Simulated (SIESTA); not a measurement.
System: BaTiO₃ (space group P4mm).

How it was computed, with SIESTA 5.4.2: DFT in numerical atomic orbitals with pseudopotentials, no spin polarisation; energies at scaled volumes of the given cell, shape and fractions fixed, counted from the fit's minimum, third-order Birch-Murnaghan fit. All runs: no spin polarisation.

- occupations: Fermi–Dirac
- smearing width: 0.05 eV
- potentials: PseudoDojo 0.4 standard, converted to PSML, two zetas on semicore shells

Settings that differ: LDA: k mesh 5×5×5; PBE + D3(BJ): k mesh 7×7×7.

What does the calculation give for the energy against volume, with one curve for each functional? The cases: LDA; PBE + D3(BJ).

The fitted equilibrium volumes, smallest first, are LDA 12.408, PBE + D3(BJ) 12.949 Å³/atom. The fitted bulk moduli, smallest first, are PBE + D3(BJ) 168.2, LDA 193.8 GPa.

LDA:
| volume (Å³/atom) | energy (meV/atom) |
| --- | --- |
| 12.08 | 5.34 |
| 12.34 | 0.23 |
| 12.60 | 1.72 |
| 12.86 | 9.14 |
| 13.11 | 21.83 |
| 13.37 | 39.23 |
| 13.63 | 60.73 |

PBE + D3(BJ):
| volume (Å³/atom) | energy (meV/atom) |
| --- | --- |
| 12.08 | 34.39 |
| 12.34 | 16.31 |
| 12.60 | 5.20 |
| 12.86 | 0.35 |
| 13.11 | 1.08 |
| 13.37 | 6.79 |
| 13.63 | 17.00 |

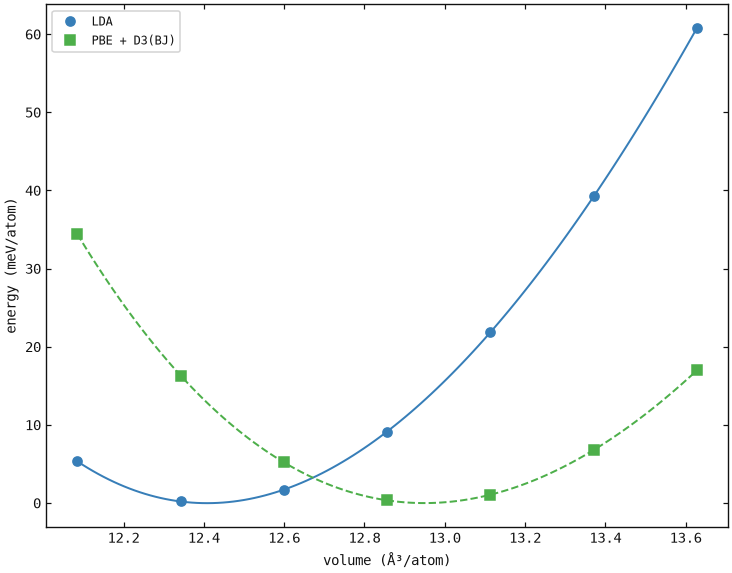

Limits of the calculation: mulliken charges of long orbitals (LDA); the atomic fractions, and in a volume scan the shape, are frozen while scaling, which makes layered, chain and framework solids too stiff.

Wall times with 5 atoms in the input: LDA single point (7 runs), 4.3 to 5.4 min each on one thread of Intel Xeon at 2.5 GHz (Skylake/Cascade Lake); PBE+D3(BJ) equation of state, 9.8 min on one thread of Intel Xeon 6975P-C (Granite Rapids); LDA equation of state, 34 min on one thread of Intel Xeon at 2.5 GHz (Skylake/Cascade Lake). Each time covers all that its run computed. The hosts were shared with other jobs, which can slow a run.
